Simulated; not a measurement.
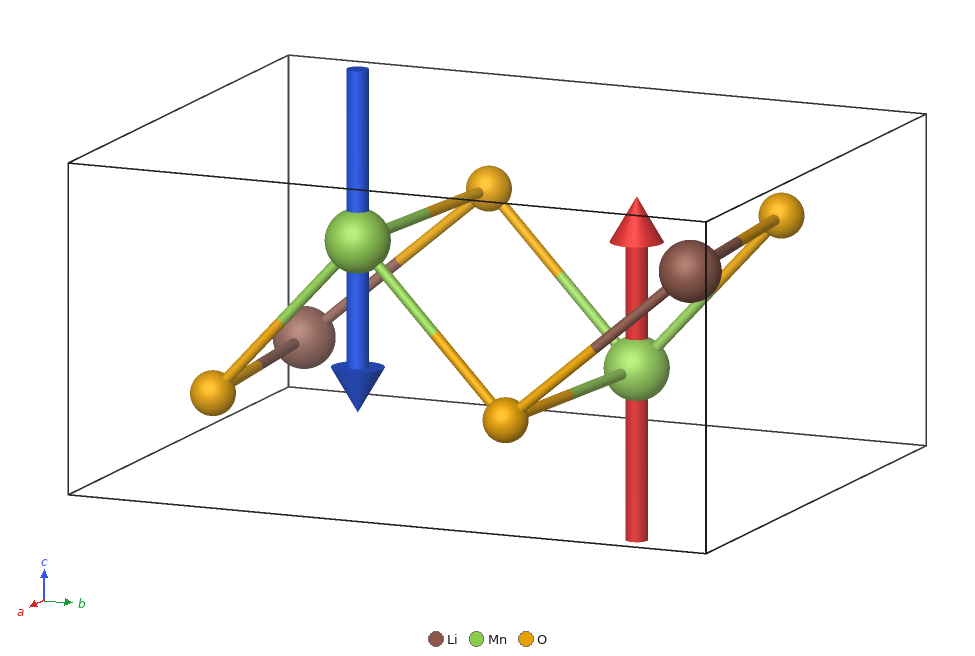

Crystal structure, ball-and-stick style, seen slightly off an axis. The simulation cell is drawn as a box. Arrows are the site magnetic moments above 0.25 μB (those induced on non-metal atoms are left out); longer means larger, in their computed directions (spin part only); red points roughly along the largest moment (counted as +), blue roughly against it and purple across it.

This is the state reached for LiMnO2. Theory: DFT, PAW plane waves, PBE, spin-orbit. Numerical settings: a 420 eV plane-wave basis, the zone sampled with 4×3×6 points, Fermi-Dirac smearing of 0.1 eV, spinor wavefunctions.

Question: What do the arrows say about the order?

Answer: Antiferromagnetic (within this cell). Site moments: 1 Mn +3.3 μB and 1 Mn −3.3 μB. The net spin moment of the whole cell is 0.0 μB.

Provenance: a structure as deposited in the Crystallography Open Database, scaled to 101.9 % of the listed volume; not relaxed. It was run through an electronic-structure code as a DFT input.

The run behind this (8 atoms in its input) took 31 s (wall time) on 4 threads (processor not recorded). The program was a development build.
